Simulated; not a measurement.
Single-point calculation, with input and output: Mo$_{7}$S$_{17}$

- system: Mo$_{7}$S$_{17}$ (defect cell, 24 atoms in the cell)
- method: DFT, PBE, dispersion d3bj, plane waves, PAW, Ueff = 5 eV on Mo d, no spin polarisation

The structure derives from a Materials Project entry. Figures and captions count atoms from 1; the log counts them from 0 in places.

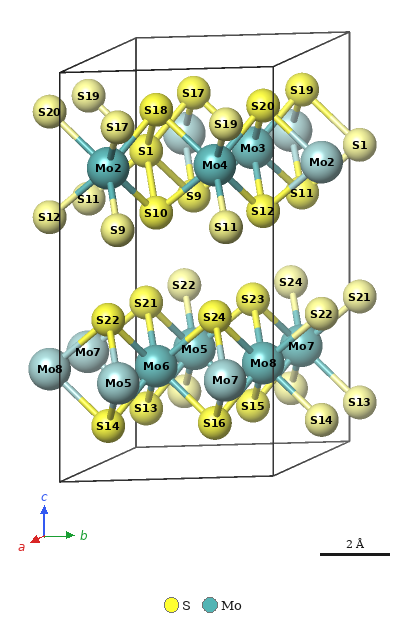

Figure 1. The structure (ball-and-stick view of the cell of the calculation, seen slightly off an axis; neighbours outside the cell are drawn fainter; atoms are numbered from 1 in the order of the input). An atom can appear more than once, as a periodic image.

### Summary

| quantity | value |
| --- | --- |
| outcome | converged |
| electrons treated | 200 |
| free energy | −50046.6058 eV |
| Fermi energy | 10.730 eV |
| gap on the k-point mesh | 0.24 eV |
| largest force (length of the vector) | 0.956 eV/Å |
| hardware | 4 threads of AMD EPYC (Zen 3), 32 GiB of memory available, shared host |
| wall time | 4.8 s (CPU time 18 s) |
| peak memory | 0.69 GiB |

### Notes

Settings noted for this run: hamiltonian.hubbard set to {"sites": [{"species": "Mo", "l": "d", "u_eff": 5.0}], "double_counting": "amf"}; basis.ecutwfc set to 18.4 Ry (from 420); scf.mixing.preconditioner set to kerker_dos. These settings are looser than, or depart from, a standard set-up, so the numbers are not reference values for this system. The program warns: the cutoff is below the recommended one. The mesh needn't hold the band edges, so the true gap of this method can differ.

### Input
```yaml
crystal:
  lattice:
    - [3.1492766198, -5.4547071124, 0.0]
    - [-6.2985532394, -1.0e-10, 0.0]
    - [0.0, 0.0, -12.0928266346]
  atoms:
    - { symbol: S, position: [0.3333333333, 0.1666666667, 0.75] }
    - { symbol: Mo, position: [0.8333035486, 0.1666070971, 0.75] }
    - { symbol: Mo, position: [0.3333929029, 0.6666964514, 0.75] }
    - { symbol: Mo, position: [0.8333035486, 0.6666964514, 0.75] }
    - { symbol: Mo, position: [0.1666780266, 0.3333219734, 0.25] }
    - { symbol: Mo, position: [0.6666439467, 0.3333219734, 0.25] }
    - { symbol: Mo, position: [0.1666780266, 0.8333560533, 0.25] }
    - { symbol: Mo, position: [0.6666666667, 0.8333333333, 0.25] }
    - { symbol: S, position: [0.1692508429, 0.3307491571, 0.6242988723] }
    - { symbol: S, position: [0.6614983142, 0.3307491571, 0.6242988723] }
    - { symbol: S, position: [0.1692508429, 0.8385016858, 0.6242988723] }
    - { symbol: S, position: [0.6666666667, 0.8333333333, 0.6210987293] }
    - { symbol: S, position: [0.3333333333, 0.1666666667, 0.1206318221] }
    - { symbol: S, position: [0.8335144604, 0.1670289209, 0.1203238622] }
    - { symbol: S, position: [0.3329710791, 0.6664855396, 0.1203238622] }
    - { symbol: S, position: [0.8335144604, 0.6664855396, 0.1203238622] }
    - { symbol: S, position: [0.1692508429, 0.3307491571, 0.8757011277] }
    - { symbol: S, position: [0.6614983142, 0.3307491571, 0.8757011277] }
    - { symbol: S, position: [0.1692508429, 0.8385016858, 0.8757011277] }
    - { symbol: S, position: [0.6666666667, 0.8333333333, 0.8789012707] }
    - { symbol: S, position: [0.3333333333, 0.1666666667, 0.3793681779] }
    - { symbol: S, position: [0.8335144604, 0.1670289209, 0.3796761378] }
    - { symbol: S, position: [0.3329710791, 0.6664855396, 0.3796761378] }
    - { symbol: S, position: [0.8335144604, 0.6664855396, 0.3796761378] }
  host:
    lattice:
      - [3.1492766197, 0.0, 0.0]
      - [-1.5746383099, 2.7273535562, 0.0]
      - [0.0, 0.0, 12.0928266346]
    atoms:
      - { symbol: Mo, position: [0.6666666667, 0.3333333333, 0.25] }
      - { symbol: Mo, position: [0.3333333333, 0.6666666667, 0.75] }
      - { symbol: S, position: [0.3333333333, 0.6666666667, 0.3794859648] }
      - { symbol: S, position: [0.6666666667, 0.3333333333, 0.8794859648] }
      - { symbol: S, position: [0.3333333333, 0.6666666667, 0.1205140352] }
      - { symbol: S, position: [0.6666666667, 0.3333333333, 0.6205140351] }
basis:
  ecutwfc: "18.4 Ry"
  xc_grid: 2
kpoints:
  mp_grid: { grid: [3, 3, 2], shift: [0.0, 0.0, 0.5] }
hamiltonian:
  xc: pbe
  dispersion: d3bj
  hubbard: { sites: [{ species: Mo, l: d, u_eff: 5.0 }], double_counting: amf }
scf:
  occupations: { method: gaussian, width: 0.01 }
  mixing: { preconditioner: kerker_dos }
output:
  forces: true
  eigenvalues: true
```

Launched with:
```bash
dft run input.yaml --threads 4 --pin off --max-ram 10240MiB --backend cpu --events-out ev --progress --plain --runs-dir out
```

### Log
```
Warning: basis.ecutwfc = 250.34475346308957 eV is below the records' recommended 420 eV, and the density's cutoff is lower with it unless basis.ecutrho_ratio is high enough to keep the records' density cutoff: compare with a run at a higher cutoff
S: projections on atomic orbitals take those of the free atom [Ne] 3s2 3p4, of charge +0.00 (hamiltonian.pseudopotentials.projection_atoms); the dataset's partial waves leave at most 1.6e-7 of an orbital's norm unspanned inside its sphere
Mo: projections on atomic orbitals take those of the free atom [Ar 3d10] 4s2 4p6 4d5 5s1, of charge +0.00 (hamiltonian.pseudopotentials.projection_atoms); the dataset's partial waves leave at most 6.0e-6 of an orbital's norm unspanned inside its sphere
Engine: dft, x86_64-unknown-linux-gnu
Pseudopotentials: kind: paw
Pseudopotential: S, paw, valence charge 6, recommended cutoff 420 eV (normal), S.paw
Pseudopotential: Mo, paw, valence charge 14, recommended cutoff 420 eV (normal), Mo.paw
Functional definition: PBE
  parameter kappa = 0.804
  parameter beta = 0.06672455060314922
  exchange = pbe_x(kappa = kappa, mu = beta*pi^2/3)
  correlation = pbe_c(beta = beta)
Crystal: 24 atoms, lattice volume = 415.470 Å³
Basis set: ecut = 250.34475346308957 eV, 3721 PW (Γ), exchange–correlation on 72×72×128 points (8 copies of the dense FFT grid, shifted against one another)
Bands: 124, of which v1, the nominal top of the filled ones, is band 100 counted from 1 (99 counted from 0)
Symmetry: 12 space group operations
Space group: P-6m2 (ITA 187), of the structure as read, at distance tolerance 7.5e-5 Å
k-points: 3 of 18 (time reversal used)
Non-local potential: S, projectors of the file, l = 0: 2, l = 1: 2, l = 2: 2
Non-local potential: Mo, projectors of the file, l = 0: 3, l = 1: 2, l = 2: 2, l = 3: 1
PAW form: soft (Blöchl's): semilocal exchange-correlation on the pseudo side does not see the compensation charge
PAW one-centre angular grid: S, 110 points (default); XC on 64 Gauss nodes
PAW one-centre angular grid: Mo, 590 points (default); XC on 64 Gauss nodes
Initial wavefunctions: pseudopotential atomic-orbital guess
Functional: x = pbe(κ = 0.804, μ = 0.2195149727645171), c = pbe(β = 0.06672455060314922)
SCF iter   1: F=—  HF=-50051.871676 eV  |F-HF|=—  |Δ(HF+E_count)|=         —  Δρ=6.04e-2  dr2=1.98e1  ethr=3.10e-3  ⟨swp⟩=6.0  Hψ=1392  notcnv=0  defer=1
SCF iter   2: F=—  HF=-50048.291822 eV  |F-HF|=—  |Δ(HF+E_count)|=    3.58e0  Δρ=3.85e-2  dr2=1.36e1  ethr=3.10e-3  ⟨swp⟩=3.0  Hψ=764  notcnv=0  defer=53
SCF iter   3: F=—  HF=-50047.899363 eV  |F-HF|=—  |Δ(HF+E_count)|=   3.92e-1  Δρ=3.13e-2  dr2=1.14e1  ethr=3.10e-3  ⟨swp⟩=3.0  Hψ=641  notcnv=0  defer=50
SCF iter   4: F=—  HF=-50046.570949 eV  |F-HF|=—  |Δ(HF+E_count)|=    1.33e0  Δρ=1.39e-2  dr2=1.52e0  ethr=3.10e-3  ⟨swp⟩=2.3  Hψ=477  notcnv=0  defer=52
SCF iter   5: F=—  HF=-50046.542356 eV  |F-HF|=—  |Δ(HF+E_count)|=   2.86e-2  Δρ=9.62e-3  dr2=7.32e-1  ethr=7.58e-4  ⟨swp⟩=2.7  Hψ=534  notcnv=0  defer=54
SCF iter   6: F=—  HF=-50046.536768 eV  |F-HF|=—  |Δ(HF+E_count)|=   5.59e-3  Δρ=4.24e-3  dr2=1.22e-1  ethr=3.66e-4  ⟨swp⟩=2.3  Hψ=480  notcnv=0  defer=54
SCF iter   7: F=—  HF=-50046.563473 eV  |F-HF|=—  |Δ(HF+E_count)|=   2.67e-2  Δρ=3.45e-3  dr2=6.96e-2  ethr=6.08e-5  ⟨swp⟩=3.3  Hψ=538  notcnv=0  defer=54
SCF iter   8: F=—  HF=-50046.592946 eV  |F-HF|=—  |Δ(HF+E_count)|=   2.95e-2  Δρ=2.08e-3  dr2=3.26e-2  ethr=3.48e-5  ⟨swp⟩=3.0  Hψ=577  notcnv=0  defer=54
SCF iter   9: F=—  HF=-50046.614111 eV  |F-HF|=—  |Δ(HF+E_count)|=   2.12e-2  Δρ=2.79e-3  dr2=9.09e-2  ethr=1.63e-5  ⟨swp⟩=3.7  Hψ=640  notcnv=0  defer=54  recentre
SCF iter  10: F=—  HF=-50046.604873 eV  |F-HF|=—  |Δ(HF+E_count)|=   9.24e-3  Δρ=8.45e-4  dr2=5.03e-3  ethr=1.63e-5  ⟨swp⟩=3.7  Hψ=587  notcnv=0  defer=54
SCF iter  11: F=—  HF=-50046.605336 eV  |F-HF|=—  |Δ(HF+E_count)|=   4.63e-4  Δρ=3.88e-4  dr2=3.83e-4  ethr=2.52e-6  ⟨swp⟩=2.0  Hψ=465  notcnv=0  defer=54
SCF iter  12: F=—  HF=-50046.605799 eV  |F-HF|=—  |Δ(HF+E_count)|=   4.63e-4  Δρ=2.38e-4  dr2=4.91e-4  ethr=1.91e-7  ⟨swp⟩=2.0  Hψ=604  notcnv=0  defer=54
SCF iter  13: F=—  HF=-50046.605800 eV  |F-HF|=—  |Δ(HF+E_count)|=   1.20e-6  Δρ=1.28e-4  dr2=9.95e-5  ethr=1.91e-7  ⟨swp⟩=2.0  Hψ=493  notcnv=0  defer=54
SCF iter  14: F=—  HF=-50046.605810 eV  |F-HF|=—  |Δ(HF+E_count)|=   9.93e-6  Δρ=9.30e-5  dr2=8.46e-5  ethr=4.98e-8  ⟨swp⟩=2.0  Hψ=535  notcnv=0  defer=54
SCF iter  15: F=—  HF=-50046.605803 eV  |F-HF|=—  |Δ(HF+E_count)|=   6.43e-6  Δρ=4.13e-5  dr2=4.93e-6  ethr=4.23e-8  ⟨swp⟩=2.0  Hψ=485  notcnv=0  defer=54
SCF iter  16: F=—  HF=-50046.605809 eV  |F-HF|=—  |Δ(HF+E_count)|=   5.88e-6  Δρ=3.70e-5  dr2=1.94e-5  ethr=2.47e-9  ⟨swp⟩=2.0  Hψ=534  notcnv=0  defer=54
SCF iter  17: F=—  HF=-50046.605808 eV  |F-HF|=—  |Δ(HF+E_count)|=   1.53e-6  Δρ=1.60e-5  dr2=1.74e-6  ethr=2.47e-9  ⟨swp⟩=2.0  Hψ=483  notcnv=0  defer=54
SCF iter  18: F=—  HF=-50046.605808 eV  |F-HF|=—  |Δ(HF+E_count)|=   3.10e-7  Δρ=8.54e-6  dr2=7.47e-7  ethr=8.68e-10  ⟨swp⟩=2.0  Hψ=478  notcnv=0  defer=54
SCF iter  19: F=-50046.605808 eV  HF=-50046.605808 eV  |F-HF|=1.43e-8  |Δ(HF+E_count)|=   2.52e-9  Δρ=3.44e-6  dr2=7.79e-8  ethr=5.00e-11  ⟨swp⟩=10.0  Hψ=1807  notcnv=0
SCF 1 converged in 19 iterations: F = -50046.605808 eV  dr2 = 7.79e-8
  greatest PAW one-centre occupation: 0.999 electrons in one spin orbital (limit 2), on the Mo atom at site 5 (counted from 0), in its partial waves of l = 0
```

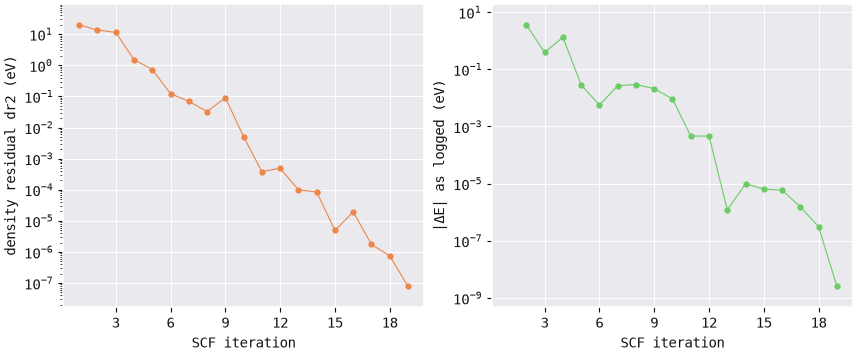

Figure 2. Convergence of the self-consistent field: density residual dr2 and size of the energy change against the SCF iteration. The residual falls unevenly and jumps up by a factor of two or more 2 times on the way down.

```
SCF converged after 19 iterations
Free energy (F): -50046.605808 eV
Harris-Foulkes:  -50046.605808 eV  (|F-HF|=1.43e-8)
Internal energy: -50046.605808 eV  (E = F + TS)
E sigma→0 (E₀):  -50046.605808 eV
Fermi energy:    10.730308 eV
--- Per-component energies (eV) ---
  E_band       = -1014.923398
  E_kinetic    = 4929.046668
  E_local      = -13863.156290  (includes V_loc(G=0)·N_el)
  E_nonlocal   = 1476.774326
  E_hartree    = 5318.569162
  E_xc         = -2945.828822
  E_vxc        = -3104.709947  (∫ρ·V_xc dr)
  E_hubbard    = -1.483963  (on-site DFT+U / exact-exchange correction)
  E_vhub       = -2.968123  (the Hubbard potential's part of the band-sum identity)
  E_paw        = -32609.475098  (= ΣΔE_a)
  E_vpaw       = -1087.032079  (= ΣTr[D̂ρ^β])
  E_aug_tail   = 0.002208  (compensation charges beyond the density's cutoff)
  E_ewald      = -12340.814565
  E_disp       = -10.239433  (pairwise vdW)
  E_smearing   = -0.000000  (= −TS)
  E_closure    = -0.000000  (closes the sum)
  Σ components = -50046.605808   (vs F -50046.605808, Δ=0.00e0)
DFT+U double counting: amf (around mean field; hamiltonian.hubbard.double_counting)
--- Forces (eV/Å), atoms counted from 1 ---
  atom   1  S     -0.00000000     0.00000000     0.00000000
  atom   2  Mo    -0.82821906    -0.47817250     0.00000000
  atom   3  Mo    -0.00000000     0.95634499     0.00000000
  atom   4  Mo     0.82821906    -0.47817250     0.00000000
  atom   5  Mo     0.00411760    -0.00237730     0.00000000
  atom   6  Mo    -0.00000000     0.00475460     0.00000000
  atom   7  Mo    -0.00411760    -0.00237730     0.00000000
  atom   8  Mo    -0.00000000     0.00000000     0.00000000
  atom   9  S      0.08436710    -0.04870937    -0.41075815
  atom  10  S     -0.00000000     0.09741873    -0.41075815
  atom  11  S     -0.08436710    -0.04870937    -0.41075815
  atom  12  S      0.00000000     0.00000000    -0.14240417
  atom  13  S     -0.00000000     0.00000000     0.08365235
  atom  14  S     -0.00343379    -0.00198250     0.10551128
  atom  15  S     -0.00000000     0.00396500     0.10551128
  atom  16  S      0.00343379    -0.00198250     0.10551128
  atom  17  S      0.08436710    -0.04870937     0.41075815
  atom  18  S     -0.00000000     0.09741873     0.41075815
  atom  19  S     -0.08436710    -0.04870937     0.41075815
  atom  20  S      0.00000000     0.00000000     0.14240417
  atom  21  S     -0.00000000     0.00000000    -0.08365235
  atom  22  S     -0.00343379    -0.00198250    -0.10551128
  atom  23  S     -0.00000000     0.00396500    -0.10551128
  atom  24  S      0.00343379    -0.00198250    -0.10551128
  max |Σ_I F_I| component: 3.33e-16 eV/Å
--- Band table (eV) ---
  k-point 0: bands = ["-50.8908", "-50.8521", "-50.8341", "-50.8341", "-50.4368", "-50.4013", "-50.4013", "-25.1137", "-25.1137", "-25.1070", "-24.9024", "-24.8996", "-24.8269", "-24.8038", "-24.8038", "-24.7951", "-24.7951", "-24.7831", "-24.6898", "-24.6898", "-24.6101", "-24.6101", "-24.3707", "-24.3699", "-24.3699", "-24.3027", "-24.3027", "-24.2736", "-5.9556", "-3.9879", "-2.9429", "-2.6960", "-2.4961", "-2.1872", "-2.1872", "-1.9958", "-1.9958", "-1.9957", "-1.8060", "-1.7925", "-1.7925", "-1.7017", "-1.3720", "-1.3720", "-0.4647", "3.6388", "3.9788", "3.9788", "4.0996", "4.2917", "4.2917", "4.2983", "4.8534", "5.2419", "5.2419", "5.2892", "5.5652", "5.5652", "5.8339", "5.8962", "5.8962", "6.1315", "6.1315", "6.6192", "7.1397", "7.2093", "7.2093", "7.2211", "7.2574", "7.2574", "7.5136", "7.5165", "7.5977", "7.5977", "7.8846", "7.8846", "8.0695", "8.2752", "8.2752", "8.3370", "8.3370", "8.3371", "8.8114", "8.8114", "8.9514", "8.9514", "9.0118", "9.2900", "9.3067", "9.3067", "9.4000", "9.4028", "9.4028", "9.6239", "9.8911", "9.8911", "10.0283", "10.2495", "10.2495", "10.3408", "11.5911", "12.4583", "12.4583", "12.4731", "12.4868", "12.7847", "12.7847", "12.8362", "12.8362", "12.9260", "13.2005", "13.2005", "13.2736", "13.2736", "13.3486", "13.5589", "13.5589", "13.7047", "13.7047", "13.8218", "13.8218", "14.1841", "14.3972", "14.3972"]
  k-point 1: bands = ["-50.8825", "-50.8537", "-50.8394", "-50.8340", "-50.4291", "-50.4092", "-50.4022", "-25.0669", "-25.0593", "-25.0156", "-24.8806", "-24.8558", "-24.8445", "-24.8369", "-24.8351", "-24.8135", "-24.8047", "-24.8025", "-24.7661", "-24.7144", "-24.6521", "-24.5824", "-24.4103", "-24.3745", "-24.3544", "-24.3165", "-24.3038", "-24.3015", "-5.7720", "-3.5879", "-3.0633", "-2.7171", "-2.6112", "-2.3921", "-2.2595", "-2.2496", "-2.0638", "-2.0190", "-2.0153", "-1.8545", "-1.7828", "-1.7655", "-1.5088", "-1.3585", "-0.1702", "3.7688", "4.2998", "4.5049", "4.5607", "4.7367", "4.7370", "4.7830", "5.2111", "5.2790", "5.3168", "5.4830", "5.5600", "5.6369", "5.8868", "6.0595", "6.1576", "6.2711", "6.2877", "6.6697", "6.8068", "6.9293", "6.9388", "7.0485", "7.1533", "7.3250", "7.3493", "7.5186", "7.5528", "7.5777", "7.8028", "7.8268", "7.9896", "8.0191", "8.1013", "8.1511", "8.3732", "8.4039", "8.4295", "8.5005", "8.5366", "8.6277", "8.8492", "8.8982", "8.9389", "9.0299", "9.2114", "9.2791", "9.3181", "9.5987", "9.6076", "9.7269", "9.8842", "9.9210", "10.0193", "10.1864", "11.1136", "12.1094", "12.2423", "12.2693", "12.3322", "12.4401", "12.4482", "12.6645", "12.8169", "12.8494", "12.8949", "12.9613", "13.0163", "13.1121", "13.1860", "13.4015", "13.4586", "13.6167", "13.7223", "13.8139", "13.9763", "13.9837", "14.1376", "14.2810"]
  k-point 2: bands = ["-50.8773", "-50.8496", "-50.8496", "-50.8320", "-50.4190", "-50.4188", "-50.4032", "-25.0074", "-24.9649", "-24.9466", "-24.9454", "-24.9358", "-24.8634", "-24.8335", "-24.8335", "-24.7982", "-24.7761", "-24.7744", "-24.7692", "-24.7527", "-24.7254", "-24.5563", "-24.4314", "-24.3541", "-24.3341", "-24.3337", "-24.3306", "-24.3021", "-5.6661", "-3.0467", "-2.9869", "-2.8895", "-2.8391", "-2.7993", "-2.5261", "-2.2005", "-2.1825", "-2.1068", "-1.9000", "-1.8673", "-1.7092", "-1.6912", "-1.6164", "-1.2684", "-0.0472", "3.5901", "4.5547", "4.8178", "4.8354", "4.9666", "5.0051", "5.0625", "5.3310", "5.4104", "5.4871", "5.6063", "5.9835", "6.0017", "6.1639", "6.2532", "6.2759", "6.3286", "6.4722", "6.5725", "6.5739", "6.6747", "6.7293", "6.9024", "6.9497", "6.9572", "7.0890", "7.1104", "7.2321", "7.3414", "7.3850", "7.6094", "7.7724", "7.9471", "7.9752", "8.0677", "8.1748", "8.1976", "8.1986", "8.5187", "8.6125", "8.8150", "9.0465", "9.0929", "9.1918", "9.2101", "9.2454", "9.2589", "9.2882", "9.3455", "9.6178", "9.6523", "9.6829", "10.0551", "10.1266", "10.6111", "10.8495", "11.3018", "11.6283", "11.9836", "12.0181", "12.1444", "12.4746", "12.5373", "12.6377", "12.6565", "12.7620", "12.8543", "13.1014", "13.1126", "13.1912", "13.3023", "13.3201", "13.4441", "13.5772", "13.7595", "13.9814", "14.0006", "14.0047", "14.1147"]
Occupation matrices written to [file]
```
